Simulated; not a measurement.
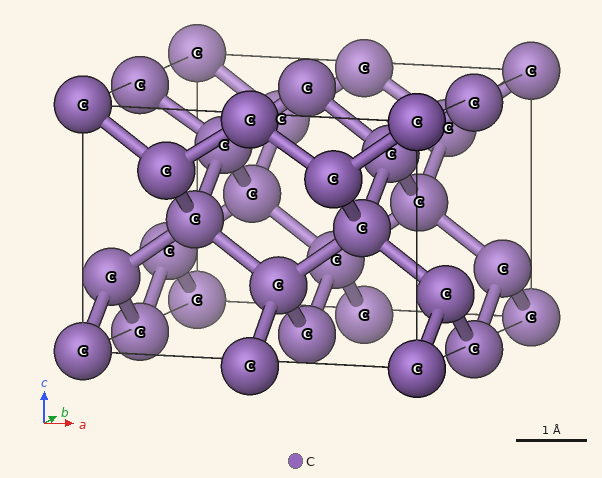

The figure gives a ball-and-stick picture of the atoms, viewed slightly off an axis. The lines enclose the conventional unit cell; boundary atoms appear with their images.

The cell is given by a = 5.04 Å, b = 5.04 Å, c = 3.57 Å, α = 90.00°, β = 90.00°, γ = 90.00°.

Sticks mark C–C up to 1.76 Å (cut-off distances).

The composition is C.

> What lattice type does the structure have?

Base-centred orthorhombic.

> What space-group symmetry does the structure have?

Cmm2 (No. 35), with C on 2b, C on 2a, C on 4c, C on 4d and C on 4e.

> To which atoms is each C bonded?

Four C in a distorted tetrahedral arrangement at about 1.5 to 1.6 Å.

> Does the bonding give isolated units, chains, sheets or a framework?

The bonds build a three-dimensional framework.

The initial geometry was a structure as deposited in the Crystallography Open Database. The cell was then strained or its atoms displaced on purpose. It was run through an electronic-structure code as a DFT input.

At this level of theory the cell isn't at rest (force components up to 4.0 eV/Å), so its distances can differ from those at equilibrium, the more so the softer the solid.

Run time: the PBE single point behind this (8 atoms in its input) took 1.2 s of wall time on 2 threads of Intel Xeon 6975P-C (Granite Rapids), with a peak memory of 0.37 GiB. Command: `dft run input.yaml --threads 2 --pin off --max-ram 5120MiB --backend cpu --events-out ev --progress --plain --runs-dir out`. The host was shared, and the program was a development build.
